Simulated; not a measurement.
# Calculations on ScAl

### Vibrations

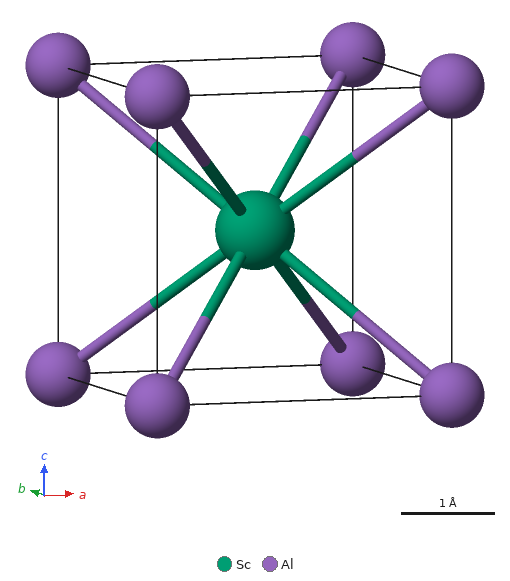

Normal modes of a crystal of ScAl, space group Pm-3m (No. 221), at the zone centre. Style: ball-and-stick. Shown: the cell of the calculation, slightly off an axis.

The calculation used an electronic-structure code, DFT r2SCAN, scalar-relativistic, plane waves, PAW. Set-up: plane-wave cutoff 500 eV; k-point mesh 12 × 12 × 12; occupations fermi dirac; smearing width 0.15 eV; no spin polarisation.

The frequencies depend somewhat on the k-mesh and the smearing.

**Give the spectrum at this point.**

The calculation's cell holds 2 atoms, so there are 3 optical modes, in 1 level. The optical modes span T₁u. No level is unstable.

| level | symmetry | frequency (cm⁻¹) | activity |
| --- | --- | --- | --- |
| 1 | T₁u | 293 | infrared-active |

In this calculation the crystal has no gap, so free carriers would screen its infrared response.

The displacement patterns (one member of each degenerate set):

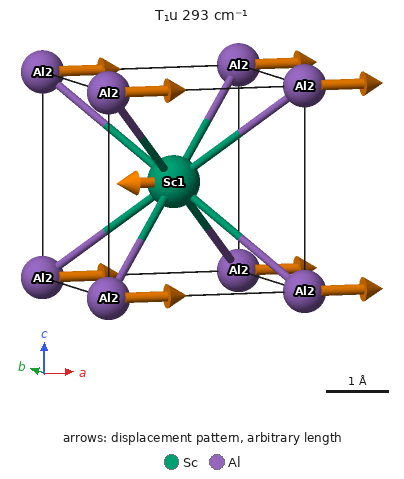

### One mode

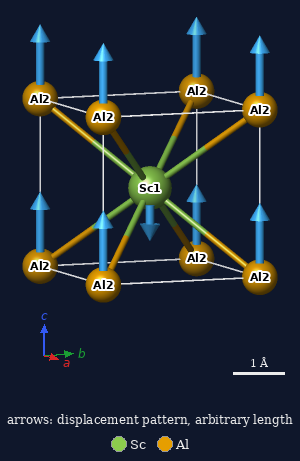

One vibrational mode of solid ScAl at the zone centre. The blue arrows are the displacements of the atoms (eigenvector over the root of the mass), of arbitrary overall length and sign. The picture is a ball-and-stick view of the cell of the calculation, seen slightly off an axis.

All numbers below come from DFT PBEsol, scalar-relativistic, plane waves, PAW. Settings: plane-wave cutoff 420 eV; k-point mesh 12 × 12 × 12; occupations fermi dirac; smearing width 0.15 eV; no spin polarisation.

The frequencies depend somewhat on the k-mesh and the smearing.

**Give the symmetry, activity and frequency of this mode.**

This is the T₁u mode (triply degenerate; one member of the set is drawn) at 289 cm⁻¹, the only optical level, infrared-active by symmetry. The Al sublattice moves against the Sc sublattice, along c; the kinetic energy is shared as Al 62 %, Sc 38 %. In this calculation the crystal has no gap, so free carriers would screen its infrared response.

### Softest mode

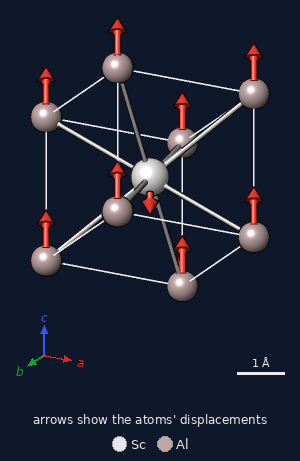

The lowest optical mode of solid ScAl, space group Pm-3m (No. 221), at the zone centre. The red arrows give the relative displacements of the atoms. A ball-and-stick model of the cell of the calculation, seen from a free direction.

Level of theory: DFT LDA, scalar-relativistic, plane waves, PAW.

Input file:
```yaml
crystal:
  lattice:
    - [3.3103848589, 0.0, 0.0]
    - [0.0, 3.3103848589, 0.0]
    - [0.0, 0.0, 3.3103848589]
  atoms:
    - { symbol: Sc, position: [0.5, 0.5, 0.5] }
    - { symbol: Al, position: [0.0, 0.0, 0.0] }
basis:
  ecutwfc: 420
kpoints:
  mp_grid: { grid: [12, 12, 12] }
hamiltonian:
  xc: lda
scf:
  occupations: { method: fermi_dirac, width: 0.15 }
output:
  eigenvalues: true
phonons:
  method: dfpt
  eigenvectors: true
```

Launched with:
```bash
dft run input.yaml --threads 1 --pin off --max-ram 3072MiB --backend cpu --events-out ev --progress --plain --runs-dir out
```

The frequencies depend somewhat on the k-mesh and the smearing.

Is this crystal at a minimum with respect to the drawn distortion?

Yes: this softest mode has a real frequency, and so have all others here. That speaks for this wave vector alone: the rest of the zone isn't judged here. This is the T₁u mode (triply degenerate; one member of the set is drawn) at 36.6 meV, the only optical level, infrared-active by symmetry. The Al sublattice moves against the Sc sublattice, along c; the kinetic energy is shared as Al 62 %, Sc 38 %. In this calculation the crystal has no gap, so free carriers would screen its infrared response.

Wall time of the runs: LDA phonon run, 16 s; PBEsol phonon run, 17 s; r2SCAN phonon run, 79 s. They ran on one thread of Intel Xeon at 2.7 GHz. Each time covers all that its run computed. The hosts were shared, so the times are rough. The program was a development build.
